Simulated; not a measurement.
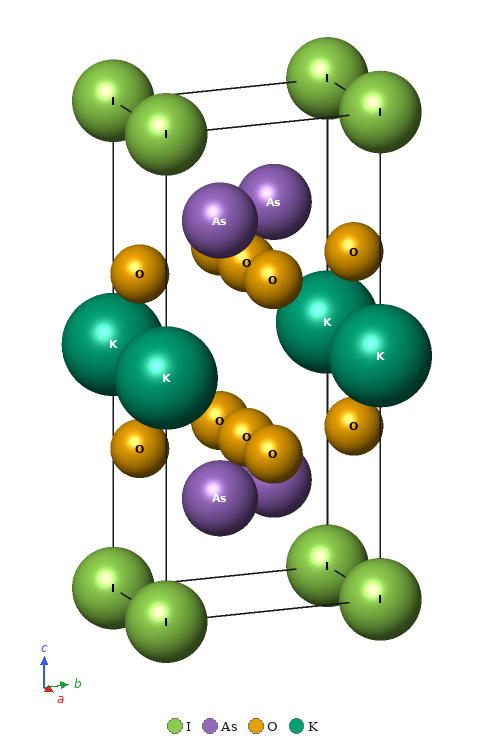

View slightly off an axis, drawn as a spheres-only model. Lines trace the edges of the conventional unit cell. Cell: a = 5.25 Å, b = 5.25 Å, c = 9.12 Å, α = 90.00°, β = 90.00°, γ = 120.00°.

The geometry is that of a structure as deposited in the Crystallography Open Database, scaled to 98.4 % of the listed volume, without relaxation. It was the input of a calculation with the program.

Question: What can be read from this drawing?

Answer: Composition: KAs4IO6. Its lattice is primitive hexagonal, its space group P6/mmm (No. 191). Cell content 1 K, 4 As, 1 I, 6 O; Z = 1. Each As atom has three O in a trigonal pyramidal arrangement at about 1.8 Å around it. Each O has two As and two K in a distorted tetrahedral arrangement (about 1.8 Å to As, 3.1 Å to K). About every K there are twelve O at about 3.1 Å.

The numbers come from DFT, PAW plane waves, PBE, using E_cut = 420 eV, k-points about 0.23 Å⁻¹ apart, Fermi-Dirac smearing of 0.028 eV, no spin polarisation.

Question: Is it conducting or gapped at this level?

Answer: A semiconductor at this level, with a gap of 2.62 eV on the k-mesh.

Question: What net charge does each kind of atom have (Bader)?

Answer: K +0.90 e; As +1.68 e; I -0.57 e; O -1.17 e.

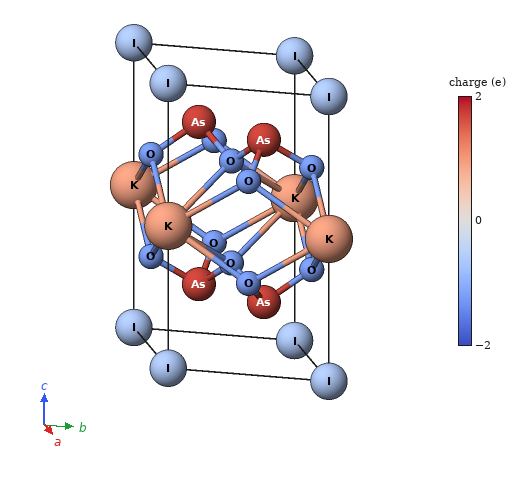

The atoms coloured by those charges. The run's cell of 12 atoms is drawn, so axes and origin can differ from the first picture.

Question: Has the structure come to rest?

Answer: No. The largest force is 1.25 eV/Å, on As. The pressure is 5.8 GPa, so the cell would expand.

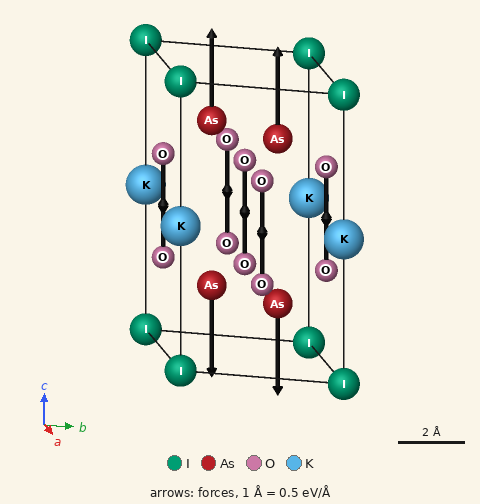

The forces as arrows. The run's cell of 12 atoms is drawn, so axes and origin can differ from the first picture.

The run behind this (12 atoms in its input) took 86 s (wall time) on one thread (processor not recorded). The program was a development build.
